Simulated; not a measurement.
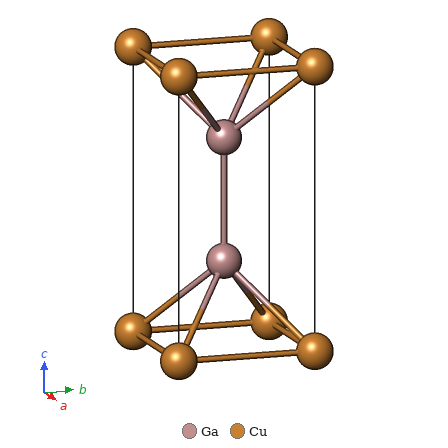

System: Ga₂Cu, space group P4/mmm (No. 123). The picture shows the cell.

The given structure:
```xyz
3
Lattice="2.8202 0.0000 0.0000 0.0000 2.8202 0.0000 0.0000 0.0000 5.7343" Properties=species:S:1:pos:R:3 pbc="T T T"
Ga    1.4101    1.4101    1.6217
Ga    1.4101    1.4101    4.1126
Cu    0.0000    0.0000    0.0000
```

Input of one of the runs behind the figure:
```
crystal:
  lattice:
    - [2.8202325929, 0.0, 0.0]
    - [0.0, 2.8202325929, 0.0]
    - [0.0, 0.0, 5.7342615795]
  atoms:
    - { symbol: Ga, position: [0.5, 0.5, 0.2828004499] }
    - { symbol: Ga, position: [0.5, 0.5, 0.7171995501] }
    - { symbol: Cu, position: [0.0, 0.0, 0.0] }
basis:
  ecutwfc: 500
kpoints:
  mp_grid: { grid: [18, 18, 10] }
hamiltonian:
  xc: r2scan
scf:
  occupations: { method: gaussian, width: 0.1 }
output:
  forces: true
  stress: true
  eigenvalues: true
```

Command:
```bash
dft run input.yaml --threads 1 --pin off --max-ram 2560MiB --backend cpu --events-out ev --progress --plain --runs-dir out
```

Calculation: energy, stress and cell of a relaxed crystal along a series of strains, atoms and what the cell freedom names relaxed within the symmetry; stress is positive in compression; plane waves with PAW datasets, Γ-centred k mesh; energies extrapolated to zero smearing. Level: r2SCAN, no spin polarisation.

- wave cutoff: 500 eV
- k mesh: 18×18×10
- occupations: Gaussian
- smearing width: 0.1 eV
- strain kind: uniaxial along c
- cell freedom: lengths a and b free, angles held

What does the calculation give for the energy change and stress zz against strain? The strain takes the values −4.5, −3.0, −1.5, 0.0, 1.5, 3.0, 4.5 %.

The energy rises on both sides of the starting structure, which is therefore the lowest of these points. The energy change is 17.31 meV/atom at strain −4.5 % and 13.34 meV/atom at 4.5 %; the lowest computed point is at strain 0.0 % (0.00 meV/atom). The stress zz falls from 7.36 GPa at strain −4.5 % to −6.73 GPa at 4.5 %, and changes sign near 0.2 %. The solid is metallic at every point.

```json
{"strain (%)": "-4.5", "energy change (meV/atom)": "17.31", "stress zz (GPa)": "7.36"}
{"strain (%)": "-3.0", "energy change (meV/atom)": "8.30", "stress zz (GPa)": "5.03"}
{"strain (%)": "-1.5", "energy change (meV/atom)": "2.41", "stress zz (GPa)": "2.96"}
{"strain (%)": "0.0", "energy change (meV/atom)": "0.00", "stress zz (GPa)": "0.31"}
{"strain (%)": "1.5", "energy change (meV/atom)": "0.96", "stress zz (GPa)": "-2.00"}
{"strain (%)": "3.0", "energy change (meV/atom)": "5.54", "stress zz (GPa)": "-4.49"}
{"strain (%)": "4.5", "energy change (meV/atom)": "13.34", "stress zz (GPa)": "-6.73"}
```

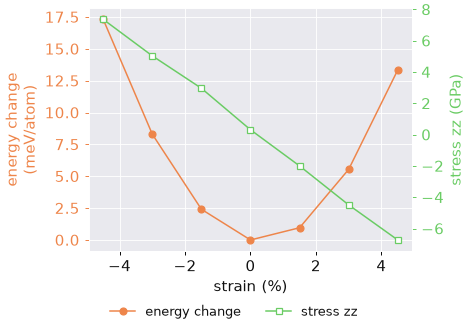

Keep in mind: given cell holds a small stress on this mesh.

Wall-clock times with 3 atoms in the input: r2SCAN single point, 29 s on one thread of virtual AMD Turin (Zen 5); r2SCAN cell relaxation (6 runs), 3.9 to 5.1 min each on one thread of Arm Neoverse V1. Each time covers all that its run computed. The hosts were shared with other jobs. The program was a development build.
